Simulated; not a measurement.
# Geometry relaxation, with input and output: MoSi2 (part 2 of 2)

Continued. System: MoSi2 (P6₂22, 9 atoms in the cell). Method: DFT r2SCAN, scalar-relativistic, plane waves, PAW, no spin polarisation; cutoff 500 eV, 9×9×6 k-mesh, Gaussian smearing of 0.01 eV. The structure derives from a Materials Project entry.

Geometry of the input (Å; fractional positions):
```
4.6130  0.0000  0.0000
-2.3065  3.9950  0.0000
0.0000  0.0000  6.6094
Si 0.1640  0.8360  0.8333
Si 0.3280  0.1640  0.1667
Si 0.8360  0.6720  0.5000
Si 0.8360  0.1640  0.8333
Si 0.6720  0.8360  0.1667
Si 0.1640  0.3280  0.5000
Mo 0.5000  0.0000  0.5000
Mo -0.0000  0.5000  0.1667
Mo 0.5000  0.5000  0.8333
```

```
basis re-selected at this cell: Δ(F+E_penalty+E_count) = +4.527e-4 eV, ΔP = -0.001 GPa vs the last step (what re-selecting the basis moved, of the pressure what is left beyond the Pulay correction that the steps carried, after the strain that the cell walked since its last selection, with what the two solves' SCF thresholds leave and, on support functions, any second-order correction that the steps lacked; it is no measure of the basis error at this ecutwfc). The dense FFT grid was sized anew with the basis: this SCF ran on 36×36×48 points, the steps before it on 36×36×50, so part of this shift can come from that change (see relax.cell in the input reference). This SCF's stress stands 6.56e-3 GPa from its target on what of the cell is left free (relax.cell.stress_tol is 5.00e-2 GPa) and its largest allowed force component is 1.69e-3 eV/Å (relax.f_tol is 5.00e-3 eV/Å): within both
SCF converged after 4 iterations
Free energy (F): -18741.159539 eV
Harris-Foulkes:  -18741.159539 eV  (|F-HF|=6.18e-11)
Internal energy: -18741.159539 eV  (E = F + TS)
E sigma→0 (E₀):  -18741.159539 eV
Fermi energy:    16.747642 eV
--- Per-component energies (eV) ---
  E_band       = -171.431415
  E_kinetic    = 1594.343837
  E_local      = -3411.161544  (includes V_loc(G=0)·N_el)
  E_nonlocal   = 571.217055
  E_hartree    = 1274.696067
  E_xc         = -858.543067
  E_vxc        = -1090.330634  (∫ρ·V_xc dr)
  E_paw        = -12769.165896  (= ΣΔE_a)
  E_vpaw       = -449.689206  (= ΣTr[D̂ρ^β])
  E_aug_tail   = 0.000059  (compensation charges beyond the density's cutoff)
  E_vtau       = 64.796877  (kinetic-family band-sum trace: ∫τ·v_τ [+ j·A + Jᵃ·Aᵃ] dr)
  E_ewald      = -5141.423843
  E_core_change = -1.122209  (= ΣΔE_core)
  E_smearing   = -0.000000  (= −TS)
  E_closure    = 0.000000  (closes the sum)
  Σ components = -18741.159539   (vs F -18741.159539, Δ=0.00e0)
--- Forces (eV/Å), atoms counted from 1 ---
  atom   1  Si    -0.00146160     0.00084386     0.00000000
  atom   2  Si    -0.00146160    -0.00084386    -0.00000000
  atom   3  Si    -0.00000000     0.00168771    -0.00000000
  atom   4  Si     0.00146160    -0.00084386    -0.00000000
  atom   5  Si     0.00146160     0.00084386     0.00000000
  atom   6  Si    -0.00000000    -0.00168771     0.00000000
  atom   7  Mo    -0.00000000     0.00000000    -0.00000000
  atom   8  Mo     0.00000000    -0.00000000    -0.00000000
  atom   9  Mo     0.00000000     0.00000000     0.00000000
  max |Σ_I F_I| component: 8.17e-17 eV/Å
--- Stress (GPa, compression-positive) ---
       -0.006556       0.000000      -0.000000
       -0.000000      -0.006556       0.000000
        0.000000       0.000000       0.000500
  P = ⅓ Tr σ = -0.0042 GPa (-0.042 kbar)
--- Band table (eV; the first three rows and the last of 48) ---
  k-point 0: bands = ["-46.3967", "-46.3626", "-46.3626", "-19.9186", "-19.9168", "-19.9168", "-19.9021", "-19.9021", "-19.8069", "-19.7481", "-19.7481", "-19.7304", "1.8392", "5.1128", "5.1128", "8.9398", "9.6837", "9.6837", "10.3849", "10.3849", "11.2381", "11.4474", "11.4474", "11.7772", "12.8039", "12.8039", "13.2979", "13.2979", "13.4929", "13.4929", "13.7554", "14.4172", "15.8120", "18.9000", "19.2227", "19.2227", "19.3887", "19.4794", "19.6400", "19.6400", "19.9043", "19.9043"]
  k-point 1: bands = ["-46.3953", "-46.3700", "-46.3566", "-19.9467", "-19.9143", "-19.9106", "-19.8932", "-19.8789", "-19.8082", "-19.7740", "-19.7385", "-19.7257", "1.9479", "4.2550", "5.9697", "9.0265", "9.5455", "9.9699", "10.0970", "10.6391", "10.7303", "11.2514", "11.3329", "11.5256", "13.0717", "13.0732", "13.1747", "13.5257", "13.5740", "13.5913", "13.8824", "14.4539", "16.0394", "18.9943", "19.0143", "19.2696", "19.3948", "19.4056", "19.4066", "19.4189", "19.7541", "19.9647"]
  k-point 2: bands = ["-46.3914", "-46.3778", "-46.3527", "-19.9657", "-19.9164", "-19.9034", "-19.8879", "-19.8370", "-19.8107", "-19.7969", "-19.7616", "-19.7107", "2.2681", "3.4591", "6.7500", "9.2693", "9.3827", "9.6047", "9.9103", "10.7770", "10.8657", "11.0057", "11.0511", "11.2735", "12.8786", "13.0745", "13.0930", "13.2227", "13.8863", "14.2436", "14.4078", "14.8137", "16.3115", "18.9138", "18.9138", "19.0992", "19.3332", "19.4133", "19.4914", "19.5927", "19.6249", "19.6903"]
  k-point 47: bands = ["-46.3847", "-46.3682", "-46.3682", "-19.9677", "-19.9564", "-19.9564", "-19.8615", "-19.8615", "-19.8356", "-19.7458", "-19.7458", "-19.7042", "5.0297", "5.0297", "5.3339", "6.4884", "6.4884", "7.9170", "10.2687", "10.5166", "10.5166", "11.4430", "12.6369", "12.6369", "13.1638", "13.1638", "13.2660", "13.3184", "14.7489", "14.7489", "15.1195", "15.1195", "16.0602", "17.4411", "17.9820", "17.9820", "18.6476", "18.6476", "18.8197", "19.1160", "19.1160", "20.1731"]
--- Relaxed structure (4 steps of the walk, 4 accepted, 1 SCFs on fresh bases) ---
  F+E_penalty+E_count = -18741.15953900 eV   max|allowed force component| = 1.688e-3 eV/Å   (the final SCF, on the basis selected at the relaxed cell)
  cell:  # Å, volume = 119.6854 Å³
    - [4.584071855859643, 0.0, 0.0]
    - [-2.2920359279298217, 3.9699226799477287, -1.2934634569981448e-35]
    - [0.0, -2.139932247891878e-35, 6.57669745258899]
  atoms:
    - { symbol: Si, position: [0.16386960515246662, 0.8361303948475335, 0.8333333333333334] }
    - { symbol: Si, position: [0.32773921030493325, 0.16386960515246665, 0.1666666666666667] }
    - { symbol: Si, position: [0.8361303948475334, 0.6722607896950666, 0.5] }
    - { symbol: Si, position: [0.8361303948475333, 0.16386960515246665, 0.8333333333333334] }
    - { symbol: Si, position: [0.6722607896950669, 0.8361303948475335, 0.1666666666666667] }
    - { symbol: Si, position: [0.16386960515246665, 0.3277392103049333, 0.5] }
    - { symbol: Mo, position: [0.5, -6.030871937193948e-21, 0.5] }
    - { symbol: Mo, position: [4.491968778764005e-37, 0.5, 0.1666666666666667] }
    - { symbol: Mo, position: [0.5, 0.5, 0.8333333333333334] }
```

**Trajectory as extended XYZ (Å, eV, eV/Å), 5 frames, from step=1 to step=5**
```
9
Lattice="4.6130 0.0000 0.0000 -2.3065 3.9950 0.0000 0.0000 0.0000 6.6094" Properties=species:S:1:pos:R:3:forces:R:3 step=1 energy=-18741.13436 pressure_GPa=-3.73
Si   -1.1719    3.3399    5.5079   -0.0093   0.0054   0.0000
Si    1.1347    0.6551    1.1016   -0.0093  -0.0054   0.0000
Si    2.3065    2.6848    3.3047    0.0000   0.0107   0.0000
Si    3.4784    0.6551    5.5079    0.0093  -0.0054   0.0000
Si    1.1719    3.3399    1.1016    0.0093   0.0054   0.0000
Si    0.0000    1.3102    3.3047    0.0000  -0.0107   0.0000
Mo    2.3065    0.0000    3.3047    0.0000   0.0000   0.0000
Mo   -1.1533    1.9975    1.1016    0.0000   0.0000   0.0000
Mo    1.1533    1.9975    5.5079    0.0000   0.0000   0.0000
9
Lattice="4.5744 0.0000 0.0000 -2.2872 3.9616 0.0000 0.0000 0.0000 6.5649" Properties=species:S:1:pos:R:3:forces:R:3 step=2 energy=-18741.15695 pressure_GPa=1.35
Si   -1.1612    3.3114    5.4708   -0.0303   0.0175   0.0000
Si    1.1261    0.6501    1.0942   -0.0303  -0.0175   0.0000
Si    2.2872    2.6613    3.2825    0.0000   0.0349   0.0000
Si    3.4484    0.6501    5.4708    0.0303  -0.0175   0.0000
Si    1.1612    3.3114    1.0942    0.0303   0.0175   0.0000
Si    0.0000    1.3003    3.2825    0.0000  -0.0349   0.0000
Mo    2.2872    0.0000    3.2825    0.0000   0.0000   0.0000
Mo   -1.1436    1.9808    1.0942    0.0000   0.0000   0.0000
Mo    1.1436    1.9808    5.4708    0.0000   0.0000   0.0000
9
Lattice="4.5844 0.0000 0.0000 -2.2922 3.9702 0.0000 0.0000 0.0000 6.5769" Properties=species:S:1:pos:R:3:forces:R:3 step=3 energy=-18741.15998 pressure_GPa=-0.04
Si   -1.1651    3.3195    5.4807   -0.0058   0.0033   0.0000
Si    1.1271    0.6508    1.0961   -0.0058  -0.0033   0.0000
Si    2.2922    2.6687    3.2884    0.0000   0.0067   0.0000
Si    3.4573    0.6508    5.4807    0.0058  -0.0033   0.0000
Si    1.1651    3.3195    1.0961    0.0058   0.0033   0.0000
Si    0.0000    1.3015    3.2884    0.0000  -0.0067   0.0000
Mo    2.2922    0.0000    3.2884    0.0000   0.0000   0.0000
Mo   -1.1461    1.9851    1.0961    0.0000   0.0000   0.0000
Mo    1.1461    1.9851    5.4807    0.0000   0.0000   0.0000
9
Lattice="4.5841 0.0000 0.0000 -2.2920 3.9699 0.0000 0.0000 0.0000 6.5767" Properties=species:S:1:pos:R:3:forces:R:3 step=4 energy=-18741.15999 pressure_GPa=-0.00
Si   -1.1653    3.3194    5.4806   -0.0015   0.0008   0.0000
Si    1.1268    0.6505    1.0961   -0.0015  -0.0008   0.0000
Si    2.2920    2.6688    3.2883    0.0000   0.0017   0.0000
Si    3.4573    0.6505    5.4806    0.0015  -0.0008   0.0000
Si    1.1653    3.3194    1.0961    0.0015   0.0008   0.0000
Si    0.0000    1.3011    3.2883    0.0000  -0.0017   0.0000
Mo    2.2920    0.0000    3.2883    0.0000   0.0000   0.0000
Mo   -1.1460    1.9850    1.0961    0.0000   0.0000   0.0000
Mo    1.1460    1.9850    5.4806    0.0000   0.0000   0.0000
9
Lattice="4.5841 0.0000 0.0000 -2.2920 3.9699 0.0000 0.0000 0.0000 6.5767" Properties=species:S:1:pos:R:3:forces:R:3 step=5 energy=-18741.15954 pressure_GPa=-0.00
Si   -1.1653    3.3194    5.4806   -0.0015   0.0008   0.0000
Si    1.1268    0.6505    1.0961   -0.0015  -0.0008   0.0000
Si    2.2920    2.6688    3.2883    0.0000   0.0017   0.0000
Si    3.4573    0.6505    5.4806    0.0015  -0.0008   0.0000
Si    1.1653    3.3194    1.0961    0.0015   0.0008   0.0000
Si    0.0000    1.3011    3.2883    0.0000  -0.0017   0.0000
Mo    2.2920    0.0000    3.2883    0.0000   0.0000   0.0000
Mo   -1.1460    1.9850    1.0961    0.0000   0.0000   0.0000
Mo    1.1460    1.9850    5.4806    0.0000   0.0000   0.0000
```

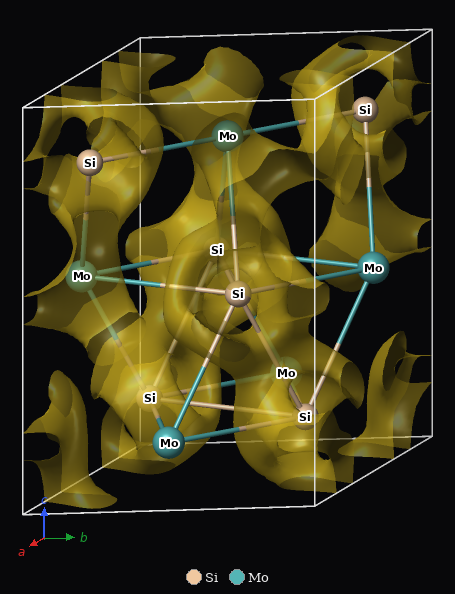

Fig. 1: Isosurface of the ELF at 0.6 (yellow), seen slightly off an axis. Only the valence region is drawn (cores and ρ < 0.01 e/Å³ removed). Sticks mark near contacts. The outline is the cell set on symmetry axes. The ELF exceeds this value in channels that run through the cell in one direction, counted in one cell of 9 atoms. Along the contacts the grid gives the following. Si–Si (2.55 Å): the ELF peaks at about 0.70 between the atoms. Si–Mo (2.57 Å): the ELF is about 0.40 at the midpoint. The fields are those of the smooth PAW valence density.

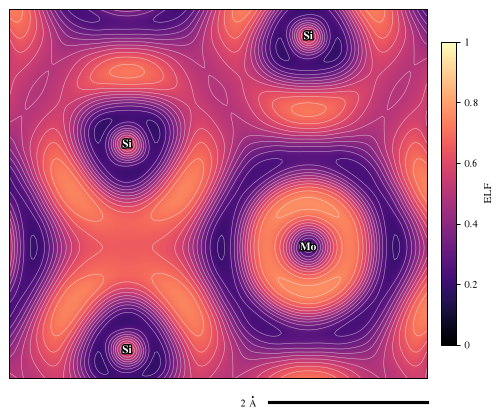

Fig. 2: Electron localisation function on the (001) plane of the conventional cell. The section cuts through Si and Mo sites. Si–Si (2.60 Å): the ELF peaks at about 0.70 between the atoms. Si–Mo (2.64 Å): the ELF is about 0.40 at the midpoint. Si–Si (2.67 Å): the ELF is about 0.50 at the midpoint. The strong features right at Mo lie inside the PAW spheres (semicore, d or f shells) and say nothing about bonding.

**Key numbers**

| quantity | value |
| --- | --- |
| outcome | converged |
| space group (tolerance 0.01 Å) | P6₂22 (180) |
| electrons treated | 66 |
| free energy | −18741.1595 eV |
| Fermi energy | 16.748 eV |
| gap on the k-point mesh | 0.29 eV |
| pressure | 0.00 GPa |
| final volume | 119.69 Å³ |
| largest force (length of the vector) at the end | 0.002 eV/Å |
| final cell | a = 4.584 Å, b = 4.584 Å, c = 6.577 Å, α = 90.00°, β = 90.00°, γ = 120.00° |
| hardware | 2 threads of Arm Neoverse V2, 112 GiB of memory available, shared host |
| wall time | 2.3 min (CPU time 4.6 min) |
| peak memory | 0.71 GiB |
